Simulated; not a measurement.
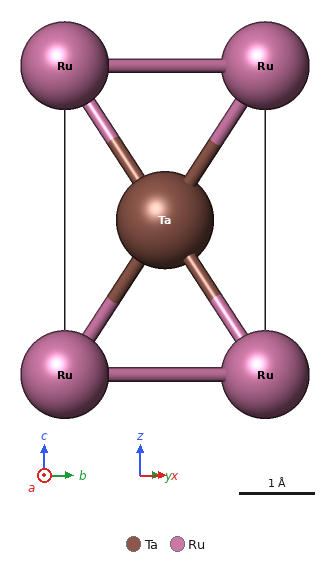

Crystalline TaRu (Cmmm): the ratio of the cell's length along z to its lengths across, counted as 1 for the reference, is changed at fixed volume (a c/a path), with the atoms kept at their fractional coordinates. x, y and z are the Cartesian axes of the input. The picture shows the reference cell. A ball-and-stick model of the cell of the calculation, seen along the a axis.

Method: DFT r2SCAN, scalar-relativistic, plane waves, PAW. Set-up: plane-wave cutoff 500 eV; k-point mesh 20 × 20 × 12; occupations gaussian; smearing width 0.15 eV; no spin polarisation. Energies (free energies at the smearing named) are counted from the cell as listed in its source, which wasn't relaxed.

Input file:
```yaml
crystal:
  lattice:
    - [1.654122, -2.341613, 0.0]
    - [1.654122, 2.341613, 0.0]
    - [0.0, 0.0, 4.162423]
  atoms:
    - { symbol: Ta, position: [0.5, 0.5, 0.5] }
    - { symbol: Ru, position: [0.0, 0.0, 0.0] }
basis:
  ecutwfc: 500
kpoints:
  mp_grid: { grid: [20, 20, 12] }
hamiltonian:
  xc: r2scan
scf:
  occupations: { method: gaussian, width: 0.15 }
output:
  forces: true
  stress: true
  eigenvalues: true
```

Launched with:
```bash
dft run input.yaml --threads 1 --pin off --max-ram 2560MiB --backend cpu --events-out ev --progress --plain --runs-dir out
```

What energies does the calculation give (the relative ratio: 0.85, 0.92, 0.96, 1.00, 1.10, 1.20)?

Answer.
| axial ratio over its reference value | ΔE (meV/atom) |
| --- | --- |
| 0.85 | 70.6 |
| 0.92 | 15.6 |
| 0.96 | 1.9 |
| 1.00 | 0.0 |
| 1.10 | 46.0 |
| 1.20 | 167.6 |

Of the computed points the lowest is at the relative ratio 1.00, 0.0 meV/atom. The unrelaxed reference is under a pressure of −5.1 GPa. The distortion keeps the space group Cmmm. At the relative ratio 1.20 the cell of the drawing goes a 2.867 → 2.698 Å, b 2.867 → 2.698 Å, c 4.162 → 4.700 Å.

As a plot:

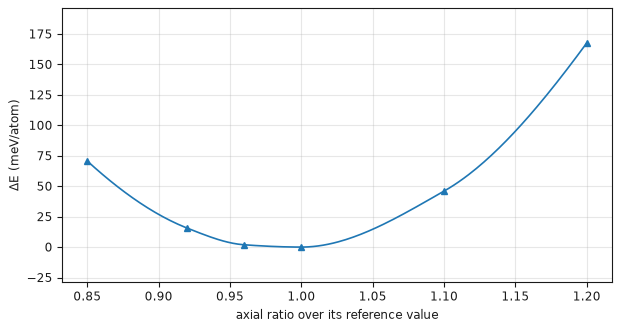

Run times: 5 of the runs behind this (r2SCAN single point; inputs of 2 atoms) took 86 s to 2.1 min of wall time each (median 1.9 min), on one thread of Intel Xeon at 2.5 GHz (Skylake/Cascade Lake). The hosts were shared, and the program was a development build.
